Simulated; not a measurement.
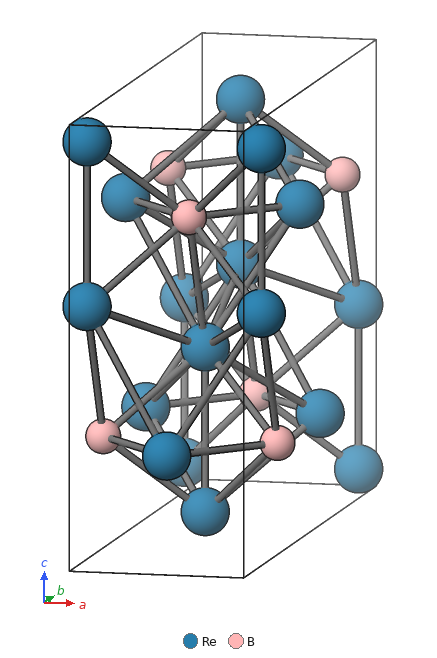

Structure drawing (ball-and-stick), viewed slightly off an axis. The lines enclose the conventional unit cell; boundary atoms appear with their images.

Re3B, space group Cmcm (No. 63), a = 2.904 Å, b = 9.396 Å, c = 7.341 Å, α = 90.00°, β = 90.00°, γ = 90.00°. The structure was taken from a structure as deposited in the Crystallography Open Database. Earlier steps of the study may have refined or changed the cell and positions. An electronic-structure calculation with the program was run on it.

This one geometry was computed with an electronic-structure code (DFT, plane waves, PAW) at four levels of theory: PBE, r2SCAN, PBEsol and PBE with spin-orbit coupling.

Question: Which level gives the highest pressure at this volume, and what does that say about its equilibrium volume?

Answer: Highest: PBE (0.0 GPa) and PBE with spin-orbit coupling (0.1 GPa), which points to the largest equilibrium volume. Lowest, with the smallest volume: PBEsol (-9.2 GPa). Levels within 0.5 GPa of each other can't be told apart.

Question: How does the band gap change with the level of theory?

Answer: All levels give a metal.

Question: Collect the results in a table.

Answer:
| level | cutoff (eV) | k-mesh of the run's cell | gap (eV) | pressure (GPa) |
| --- | --- | --- | --- | --- |
| PBE | 420 | 12×12×6 | metal | 0.0 |
| r2SCAN | 500 | 12×12×6 | metal | -6.2 |
| PBEsol | 420 | 12×12×6 | metal | -9.2 |
| PBE with spin-orbit coupling | 420 | 12×12×6 | metal | 0.1 |

Gaps are taken on the k-mesh, the band path or extra points of each run.

Wall-clock times with 8 atoms in the input: PBEsol single point, 2.7 min; PBE single point, 2.9 min; r2SCAN single point, 4.4 min; PBE single point with spin-orbit coupling, 7.5 min. They ran on 2 threads of Arm Neoverse V2. Launch command: `dft run input.yaml --threads 2 --pin off --max-ram 5120MiB --backend cpu --events-out ev --progress --plain --runs-dir out`. The times give a sense of scale, and aren't a controlled comparison. The hosts were shared, and the program was a development build.
